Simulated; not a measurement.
## Geometry relaxation of Zn₁₇O₁₈ (part 3 of 3)

The same run, continued: Zn₁₇O₁₈ (defect cell, 35 atoms in the cell); DFT PBEsol, scalar-relativistic, plane waves, PAW, spin-polarised; cutoff 420 eV, 2×2×2 k-mesh, Gaussian smearing of 0.02 eV, collinear spins. The structure derives from a Materials Project entry. It belongs to a series of runs on one base structure; here: V_Zn, charge +0, atoms relaxed at the host's cell.

Output, continued
```
  k-point 3 ↓: bands = ["-11.3485", "-11.1384", "-11.0488", "-11.0262", "-10.9230", "-10.8207", "-10.8097", "-10.7894", "-10.7380", "-10.7329", "-10.7060", "-10.6835", "-10.6479", "-10.6318", "-10.2011", "-10.1663", "-10.1506", "-10.0918", "0.4187", "0.4402", "0.4636", "0.4822", "0.4836", "0.5038", "0.5176", "0.5186", "0.5445", "0.6018", "0.6284", "0.6287", "0.6675", "0.6959", "0.7668", "0.8145", "0.8156", "0.8440", "0.8535", "0.8794", "0.8940", "0.9016",
      "0.9336", "0.9403", "0.9551", "0.9658", "0.9852", "1.0010", "1.0047", "1.0489", "1.0645", "1.1012", "1.1127", "1.1216", "1.1458", "1.1611", "1.1876", "1.2121", "1.2322", "1.2336", "1.2756", "1.3010", "1.3039", "1.3213", "1.3514", "1.3926", "1.4014", "1.4758", "1.5158", "1.5559", "1.6927", "1.7810", "1.8560", "1.8628", "1.8987", "1.9137", "1.9308", "1.9631", "1.9861", "1.9943", "2.0129", "2.0213",
      "2.0278", "2.0547", "2.0578", "2.0738", "2.0739", "2.0901", "2.1015", "2.1252", "2.1298", "2.1507", "2.1732", "2.1890", "2.1949", "2.2024", "2.2155", "2.2334", "2.2466", "2.2512", "2.2624", "2.3059", "2.3086", "2.4095", "2.4276", "2.5389", "2.5474", "2.6019", "2.7235", "2.8537", "2.8575", "2.9412", "3.0297", "3.1071", "3.1976", "3.2885", "3.3132", "3.5117", "3.6748", "3.8549", "3.9957", "4.0129",
      "4.0809", "4.1734", "4.2070", "4.2549", "4.2562", "4.3625", "4.4446", "4.5064", "4.5804", "4.6987", "4.7149", "4.7764", "4.9429", "5.0076", "5.0355", "5.0770", "5.2112", "5.2620", "5.2975", "5.3637", "5.3786", "5.4340", "5.4622", "5.5302", "5.5687", "5.6077", "5.6445", "5.8132", "5.8275", "5.8950", "5.9302", "5.9907", "6.1096", "6.2564", "6.2782", "6.4377", "6.5220", "9.1217", "10.4604", "10.8732",
      "10.9739", "11.4855", "12.2621", "12.5534", "12.6248", "12.7769", "12.8710", "12.9822", "13.2206", "13.2514", "13.3691", "13.3925", "13.6717", "14.3413", "14.4024", "14.7244", "14.7347", "14.7830", "14.9567", "15.1965", "15.2553", "15.2705", "15.3391", "15.3965", "15.4739", "15.4933", "15.7293", "16.0107", "16.2679", "16.3182", "16.6650", "16.7214"]
--- Relaxed structure (5 steps of the walk, 5 accepted, 0 SCFs on fresh bases) ---
  F+E_penalty+E_count = -65871.96322576 eV   max|allowed force component| = 8.450e-3 eV/Å
  atoms:
    - { symbol: Zn, position: [0.7192884979948596, 0.3924574852436093, 0.38855413827935154] }
    - { symbol: Zn, position: [0.05864752086569114, 0.7223404149053807, 0.7192967941319979] }
    - { symbol: Zn, position: [0.058621223748633544, 0.05309437101846318, 0.3885374349873064] }
    - { symbol: Zn, position: [0.3885551762967121, 0.39241561075519615, 0.7192726940127385] }
    - { symbol: Zn, position: [0.7193091704303405, 0.7223468433709545, 0.05865737701556101] }
    - { symbol: Zn, position: [0.7201640862443842, 0.05393999849095804, 0.7201518833636763] }
    - { symbol: Zn, position: [0.05279313490307774, 0.38658976842443027, 0.052788530144231405] }
    - { symbol: Zn, position: [0.38854537175941106, 0.053068208330895525, 0.058592702581624814] }
    - { symbol: Zn, position: [0.4429131334678161, 0.447907282389431, 0.11410028464959493] }
    - { symbol: Zn, position: [0.7772114499146725, 0.11104553399309067, 0.1118894204508748] }
    - { symbol: Zn, position: [0.1141177101094506, 0.44788490573737927, 0.44291053531407637] }
    - { symbol: Zn, position: [0.11408820056475028, 0.7767278749564432, 0.11406763047417473] }
    - { symbol: Zn, position: [0.44386467744674407, 0.10880992666374215, 0.44383102009813324] }
    - { symbol: Zn, position: [0.7772325414921751, 0.44570473660833265, 0.7772428156740867] }
    - { symbol: Zn, position: [0.7750314352186527, 0.7776532825641176, 0.44386162436057985] }
    - { symbol: Zn, position: [0.11191005705777773, 0.11103283935435063, 0.7772059679361017] }
    - { symbol: Zn, position: [0.4438817196106685, 0.7776556317358473, 0.7749982499865716] }
    - { symbol: O, position: [0.5301832771406958, 0.8639668548469462, 0.5301499216823387] }
    - { symbol: O, position: [0.8489337623020132, 0.5153768062661092, 0.5146634805756897] }
    - { symbol: O, position: [0.1816157486501921, 0.848457501034083, 0.8489044029709216] }
    - { symbol: O, position: [0.1815978752045841, 0.1827149279127785, 0.514631010565827] }
    - { symbol: O, position: [0.5146531751387725, 0.515381095230408, 0.848914279797459] }
    - { symbol: O, position: [0.8489319788417864, 0.8484749152938689, 0.18158694652922985] }
    - { symbol: O, position: [0.848523793685643, 0.18232504307004682, 0.8485013231194755] }
    - { symbol: O, position: [0.17950387012825658, 0.5133307369433101, 0.17950033381677213] }
    - { symbol: O, position: [0.5146337372869981, 0.18273054115917828, 0.18155603518663754] }
    - { symbol: O, position: [0.5869042978118679, 0.556994356051542, 0.22318973300774622] }
    - { symbol: O, position: [0.9036511557391586, 0.2374663329775831, 0.23901225854387362] }
    - { symbol: O, position: [0.22319477571849813, 0.5569807014922475, 0.5869002160327166] }
    - { symbol: O, position: [0.22318445256086059, 0.9207116259416337, 0.2231732896057079] }
    - { symbol: O, position: [0.5714193264296837, 0.24104028868057617, 0.5713947908016466] }
    - { symbol: O, position: [0.903661730720921, 0.5728232726011064, 0.9036568452453562] }
    - { symbol: O, position: [0.907277783179748, 0.9052083677018147, 0.5714191496770894] }
    - { symbol: O, position: [0.23901152982048463, 0.2374598445996247, 0.9036480827661272] }
    - { symbol: O, position: [0.5714414776140198, 0.9052022055545221, 0.9072568136147052] }
--- Löwdin populations: 35 sites ---
  site symbol       q [e]    m [muB]
     0     Zn     10.5401     0.0124
     1     Zn     10.5401     0.0124
     2     Zn     10.5401     0.0124
     3     Zn     10.5401     0.0124
     4     Zn     10.5401     0.0124
     5     Zn     10.5714     0.0001
     6     Zn     10.5651     0.0050
     7     Zn     10.5401     0.0124
     8     Zn     10.5443     0.0113
     9     Zn     10.5702     0.0016
    10     Zn     10.5443     0.0113
    11     Zn     10.5443     0.0113
    12     Zn     10.5497     0.0053
    13     Zn     10.5701     0.0016
    14     Zn     10.5498     0.0053
    15     Zn     10.5702     0.0016
    16     Zn     10.5498     0.0053
    17      O      7.1725     0.0976
    18      O      7.2183     0.0170
    19      O      7.2183     0.0170
    20      O      7.2183     0.0170
    21      O      7.2183     0.0170
    22      O      7.2183     0.0170
    23      O      7.2250     0.0035
    24      O      7.2065     0.0343
    25      O      7.2183     0.0170
    26      O      7.1409     0.1636
    27      O      7.2012     0.0580
    28      O      7.1409     0.1637
    29      O      7.1409     0.1638
    30      O      7.2158     0.0236
    31      O      7.2012     0.0579
    32      O      7.2158     0.0236
    33      O      7.2012     0.0580
    34      O      7.2158     0.0236
  spilling = 0.009751 (of n_electrons = 312.000000)
```

File populations.tsv
```
# site	symbol	l	j	q_up	q_dn
# orbitals = lowdin
# n_electrons = 312.000000
# spilling = 0.009751
0	Zn	0_4S	-	0.295879	0.299599
0	Zn	2_3D	-	4.980370	4.964293
1	Zn	0_4S	-	0.295871	0.299590
1	Zn	2_3D	-	4.980371	4.964295
2	Zn	0_4S	-	0.295869	0.299590
2	Zn	2_3D	-	4.980370	4.964288
3	Zn	0_4S	-	0.295879	0.299600
3	Zn	2_3D	-	4.980371	4.964290
4	Zn	0_4S	-	0.295874	0.299594
4	Zn	2_3D	-	4.980371	4.964298
5	Zn	0_4S	-	0.303124	0.304430
5	Zn	2_3D	-	4.982638	4.981255
6	Zn	0_4S	-	0.301230	0.304466
6	Zn	2_3D	-	4.983853	4.975584
7	Zn	0_4S	-	0.295873	0.299594
7	Zn	2_3D	-	4.980368	4.964283
8	Zn	0_4S	-	0.296644	0.299867
8	Zn	2_3D	-	4.981178	4.966641
9	Zn	0_4S	-	0.302284	0.303860
9	Zn	2_3D	-	4.983623	4.980402
10	Zn	0_4S	-	0.296643	0.299867
10	Zn	2_3D	-	4.981178	4.966639
11	Zn	0_4S	-	0.296637	0.299861
11	Zn	2_3D	-	4.981178	4.966637
12	Zn	0_4S	-	0.298288	0.300442
12	Zn	2_3D	-	4.979248	4.971756
13	Zn	0_4S	-	0.302276	0.303852
13	Zn	2_3D	-	4.983619	4.980397
14	Zn	0_4S	-	0.298297	0.300451
14	Zn	2_3D	-	4.979253	4.971763
15	Zn	0_4S	-	0.302281	0.303857
15	Zn	2_3D	-	4.983622	4.980401
16	Zn	0_4S	-	0.298293	0.300447
16	Zn	2_3D	-	4.979251	4.971760
17	O	0_2S	-	0.935487	0.934624
17	O	1_2P	-	2.699587	2.602835
18	O	0_2S	-	0.934730	0.934884
18	O	1_2P	-	2.682936	2.665782
19	O	0_2S	-	0.934726	0.934881
19	O	1_2P	-	2.682941	2.665797
20	O	0_2S	-	0.934725	0.934880
20	O	1_2P	-	2.682944	2.665798
21	O	0_2S	-	0.934732	0.934886
21	O	1_2P	-	2.682929	2.665779
22	O	0_2S	-	0.934725	0.934879
22	O	1_2P	-	2.682944	2.665798
23	O	0_2S	-	0.935789	0.935974
23	O	1_2P	-	2.678446	2.674797
24	O	0_2S	-	0.933385	0.933335
24	O	1_2P	-	2.687011	2.652805
25	O	0_2S	-	0.934731	0.934885
25	O	1_2P	-	2.682932	2.665784
26	O	0_2S	-	0.937991	0.936586
26	O	1_2P	-	2.714294	2.552052
27	O	0_2S	-	0.937086	0.936895
27	O	1_2P	-	2.692474	2.634710
28	O	0_2S	-	0.937996	0.936590
28	O	1_2P	-	2.714307	2.552015
29	O	0_2S	-	0.938002	0.936596
29	O	1_2P	-	2.714316	2.551957
30	O	0_2S	-	0.935063	0.935126
30	O	1_2P	-	2.684614	2.660955
31	O	0_2S	-	0.937081	0.936890
31	O	1_2P	-	2.692479	2.634739
32	O	0_2S	-	0.935058	0.935121
32	O	1_2P	-	2.684626	2.660977
33	O	0_2S	-	0.937082	0.936891
33	O	1_2P	-	2.692483	2.634719
34	O	0_2S	-	0.935056	0.935119
34	O	1_2P	-	2.684627	2.660981
```

Trajectory as extended XYZ (Å, eV, eV/Å), 3 of the 5 frames kept, from step=1 to step=5
```
35
Lattice="-4.8458 2.7977 5.2139 0.0000 -5.5954 5.2139 4.8458 2.7977 5.2139" Properties=species:S:1:pos:R:3:forces:R:3 step=1 energy=-65871.50138
Zn   -1.6153    0.9326    7.8242    0.1978  -0.8307  -0.1818
Zn    3.2305   -1.8651    7.8242   -0.7217   0.2100  -0.1386
Zn    1.6153    0.9326    2.6103   -0.4827   0.4779  -0.0992
Zn    1.6153    0.9326    7.8242   -0.1752  -0.6288  -0.1295
Zn   -3.2305   -1.8651    7.8242    0.8119   0.2379  -0.1457
Zn    0.0000    3.7303    7.8242   -0.0007  -0.0044  -0.0817
Zn    0.0000   -1.8651    2.6103   -0.0090   0.0088   0.0940
Zn   -1.6153    0.9326    2.6103    0.5162   0.4920  -0.1090
Zn   -1.6153   -0.9326    5.2173    0.2561  -0.1209   0.5310
Zn   -3.2305    1.8651    5.2173    0.1048   0.0605  -0.0401
Zn    1.6153   -0.9326    5.2173   -0.2495  -0.1198   0.5831
Zn    0.0000   -3.7303    5.2173    0.0132   0.2765   0.5261
Zn    0.0000    1.8651    5.2173   -0.0031   0.1117  -0.2131
Zn    0.0000    1.8651   10.4312   -0.0045  -0.0819  -0.0233
Zn   -1.6153   -0.9326   10.4312    0.3488  -0.2374  -0.3160
Zn    3.2305    1.8651    5.2173   -0.0931   0.0405  -0.0187
Zn    1.6153   -0.9326   10.4312   -0.6411  -0.3895  -0.4104
O    -0.0500   -1.9244    9.8461    0.4721   0.7054   0.6882
O    -1.6153    0.9326    9.8005    0.0210   0.0636  -0.0577
O     3.2305   -1.8651    9.8005    0.0168  -0.0599  -0.0584
O     1.6153    0.9326    4.5866    0.1119  -0.0633  -0.0538
O     1.6153    0.9326    9.8005   -0.0553   0.0383  -0.0297
O    -3.2305   -1.8651    9.8005   -0.1350  -0.0549  -0.0761
O     0.0000    3.7303    9.8005   -0.0024  -0.0060   0.0102
O     0.0000   -1.8651    4.5866    0.0284  -0.0241  -0.4290
O    -1.6153    0.9326    4.5866   -0.1486  -0.1317  -0.0447
O    -1.5865   -0.9526    7.1591   -1.0299   0.6280   0.1073
O    -3.2305    1.8651    7.1935    0.0246  -0.0626   0.0029
O     1.6302   -0.9092    7.1682    0.8463   0.3274  -0.0836
O     0.0039   -3.7660    7.1601   -0.0374  -0.8638  -0.0391
O     0.0000    1.8651    7.1935   -0.0013   0.0668   0.1156
O     0.0000    1.8651   12.4075    0.0419   0.0074  -0.0068
O    -1.6153   -0.9326   12.4075    0.0684  -0.0108   0.0903
O     3.2305    1.8651    7.1935    0.0078  -0.0056   0.0001
O     1.6153   -0.9326   12.4075   -0.0975  -0.0566   0.0373
35
Lattice="-4.8458 2.7977 5.2139 0.0000 -5.5954 5.2139 4.8458 2.7977 5.2139" Properties=species:S:1:pos:R:3:forces:R:3 step=3 energy=-65871.95837
Zn   -1.6025    0.9043    7.8227    0.0336   0.0217   0.0060
Zn    3.2025   -1.8649    7.8236   -0.0030  -0.0335   0.0012
Zn    1.6001    0.9523    2.6099    0.0221   0.0214  -0.0057
Zn    1.6035    0.9052    7.8231   -0.0337   0.0144   0.0041
Zn   -3.2006   -1.8648    7.8235   -0.0032  -0.0380   0.0032
Zn    0.0008    3.7292    7.8204   -0.0037  -0.0051  -0.0741
Zn    0.0008   -1.8681    2.5696   -0.0007   0.0014  -0.0503
Zn   -1.5995    0.9518    2.6098   -0.0232   0.0207  -0.0034
Zn   -1.5948   -0.9472    5.2363    0.0027  -0.0048  -0.0187
Zn   -3.2217    1.8680    5.2216    0.0017   0.0009  -0.0125
Zn    1.5938   -0.9468    5.2357    0.0009  -0.0033  -0.0159
Zn   -0.0006   -3.7081    5.2340   -0.0017  -0.0051  -0.0038
Zn   -0.0009    1.8746    5.2041   -0.0008   0.0384  -0.0574
Zn   -0.0007    1.8514   10.4371    0.0000  -0.0073  -0.0204
Zn   -1.6061   -0.9406   10.4184    0.0303  -0.0168  -0.0564
Zn    3.2201    1.8680    5.2220   -0.0014   0.0033  -0.0154
Zn    1.6046   -0.9406   10.4176   -0.0352  -0.0207  -0.0519
O    -0.0010   -1.8672   10.0098    0.0027  -0.0013   0.0121
O    -1.6194    0.9314    9.7936    0.0045  -0.0072   0.0075
O     3.2322   -1.8650    9.7943   -0.0057  -0.0032   0.0018
O     1.6133    0.9266    4.5801   -0.0006   0.0067   0.0058
O     1.6183    0.9312    9.7941   -0.0031  -0.0024   0.0039
O    -3.2343   -1.8654    9.7942    0.0157   0.0001   0.0019
O    -0.0010    3.7269    9.8097    0.0034   0.0066   0.0092
O    -0.0002   -1.8677    4.5441   -0.0020   0.0045   0.0671
O    -1.6151    0.9257    4.5802    0.0041   0.0111   0.0055
O    -1.7703   -0.8449    7.1225    0.0352  -0.0207  -0.0022
O    -3.2183    1.8686    7.1971   -0.0196  -0.0129   0.0086
O     1.7729   -0.8437    7.1215   -0.0353  -0.0208   0.0023
O     0.0000   -3.9183    7.1199    0.0020   0.0443   0.0040
O     0.0005    1.8582    7.2062   -0.0012  -0.0415   0.0788
O     0.0008    1.8487   12.4120    0.0000   0.0240   0.0096
O    -1.6202   -0.9316   12.4211   -0.0328   0.0163   0.0735
O     3.2197    1.8681    7.1970    0.0173  -0.0092   0.0109
O     1.6211   -0.9318   12.4209    0.0307   0.0180   0.0711
35
Lattice="-4.8458 2.7977 5.2139 0.0000 -5.5954 5.2139 4.8458 2.7977 5.2139" Properties=species:S:1:pos:R:3:forces:R:3 step=5 energy=-65871.96323
Zn   -1.6027    0.9035    7.8225   -0.0040  -0.0016  -0.0010
Zn    3.2014   -1.8653    7.8224   -0.0010   0.0048  -0.0006
Zn    1.5987    0.9539    2.6083   -0.0051  -0.0018  -0.0006
Zn    1.6026    0.9037    7.8222    0.0039  -0.0026   0.0005
Zn   -3.2014   -1.8653    7.8225    0.0002   0.0043  -0.0010
Zn   -0.0001    3.7278    7.7910   -0.0004  -0.0010   0.0011
Zn    0.0000   -1.8677    2.5661    0.0000   0.0001   0.0011
Zn   -1.5989    0.9540    2.6080    0.0051  -0.0023   0.0010
Zn   -1.5934   -0.9479    5.2396   -0.0013   0.0002  -0.0035
Zn   -3.2240    1.8661    5.2147    0.0008   0.0004   0.0004
Zn    1.5933   -0.9477    5.2396    0.0012  -0.0004  -0.0033
Zn   -0.0001   -3.7078    5.2394    0.0000  -0.0006  -0.0016
Zn   -0.0002    1.8747    5.1957   -0.0004   0.0020  -0.0001
Zn    0.0001    1.8551   10.4288   -0.0001  -0.0015  -0.0004
Zn   -1.6048   -0.9412   10.4099    0.0013  -0.0007   0.0003
Zn    3.2239    1.8662    5.2147   -0.0006   0.0005  -0.0002
Zn    1.6045   -0.9412   10.4098   -0.0018  -0.0005   0.0000
O    -0.0002   -1.8678   10.0332    0.0002   0.0001   0.0074
O    -1.6198    0.9312    9.7969   -0.0021  -0.0014  -0.0010
O     3.2335   -1.8644    9.7969    0.0005   0.0014  -0.0016
O     1.6138    0.9255    4.5828   -0.0012  -0.0011  -0.0011
O     1.6198    0.9311    9.7967    0.0017  -0.0008  -0.0013
O    -3.2338   -1.8645    9.7970    0.0004   0.0019  -0.0018
O    -0.0001    3.7276    9.7988    0.0002   0.0008  -0.0084
O     0.0000   -1.8679    4.5483    0.0000   0.0008   0.0031
O    -1.6140    0.9253    4.5826    0.0015  -0.0004  -0.0012
O    -1.7625   -0.8502    7.1279   -0.0007   0.0003   0.0034
O    -3.2207    1.8681    7.1959    0.0015   0.0005   0.0021
O     1.7624   -0.8501    7.1278    0.0009   0.0003   0.0039
O    -0.0001   -3.9030    7.1278    0.0003  -0.0010   0.0031
O    -0.0001    1.8485    7.2153    0.0001   0.0033  -0.0003
O     0.0000    1.8512   12.4099    0.0002  -0.0013   0.0028
O    -1.6275   -0.9281   12.4295    0.0028  -0.0017  -0.0015
O     3.2207    1.8681    7.1959   -0.0016   0.0007   0.0021
O     1.6273   -0.9280   12.4295   -0.0027  -0.0016  -0.0017
```

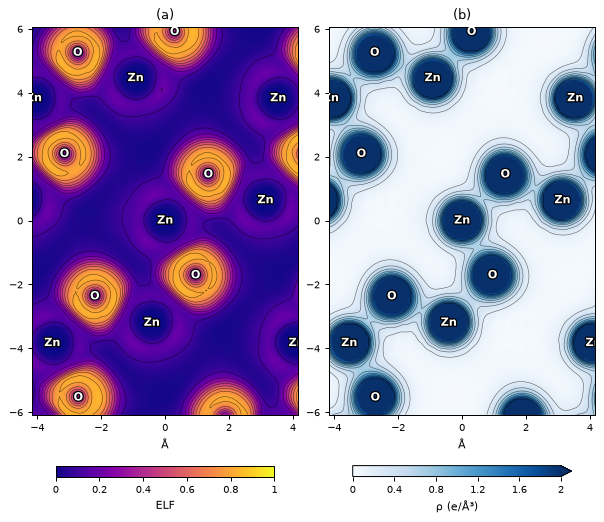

Figure 1. (a) ELF; (b) valence pseudo-density on the (101̄) plane of the calculation cell. Zn–O (1.89 Å): the density is about 0.72 e/Å³ at the midpoint; the ELF is about 0.30 at the midpoint; a polar contact without a shared pair, in a metal. Zn–O (1.97 Å): ρ is about 0.61 e/Å³ halfway; the ELF is about 0.25 at the midpoint (a polar contact without a shared pair, in a metal). Zn–O (1.99 Å): ρ at the midpoint is about 0.59 e/Å³; the ELF is about 0.25 at the midpoint; a polar contact without a shared pair, in a metal. The density dies away to nearly zero in the voids. The plotted fields are those of the smooth pseudo-waves, so they aren't physical inside the PAW spheres.

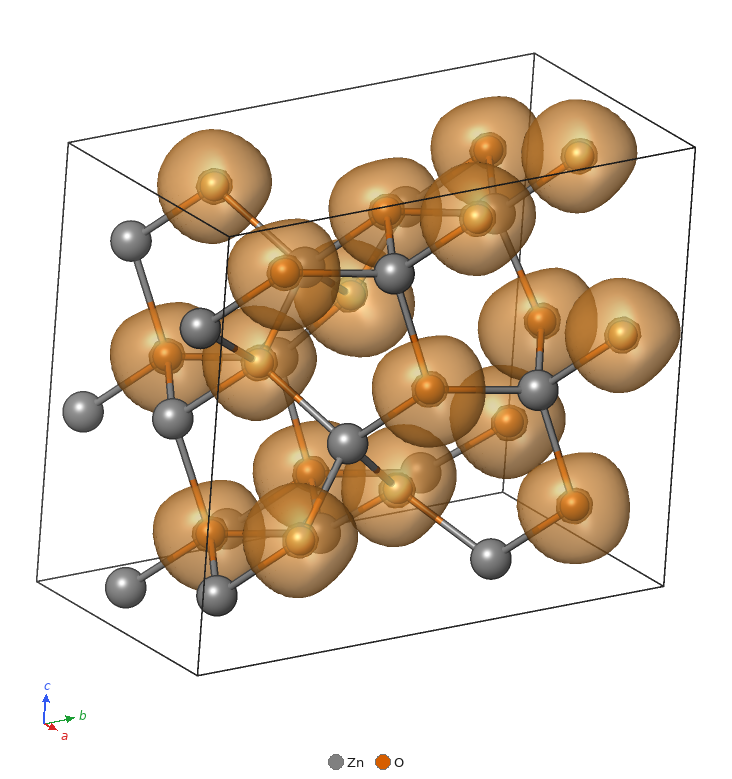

Figure 2. Isosurface of the ELF at 0.6 (orange), seen at an oblique angle. Core shells and regions of very low density are left out. Sticks mark near contacts. The outline is the calculation cell. Profiles from the grid: Zn–O (1.89 Å): the ELF is about 0.30 at the midpoint; a polar contact without a shared pair, in a metal. Zn–O (1.96 Å): the ELF is about 0.25 at the midpoint; no shared pair; the contact is polar.

Results in brief

```tsv
quantity	value
outcome	converged
electrons treated	312
free energy	−65871.9632 eV
Fermi energy	6.442 eV
gap on the k-point mesh	none (metallic)
net moment of the cell	1.07 μB
integrated absolute moment	1.23 μB
final volume	424.11 Å³
largest force (length of the vector) at the end	0.008 eV/Å
wall time	2 min (CPU time 15 min)
peak memory	3.2 GiB
```

Hardware: 8 threads of AMD EPYC 7B13 (Zen 3). The machine was shared, and the program was a development build.
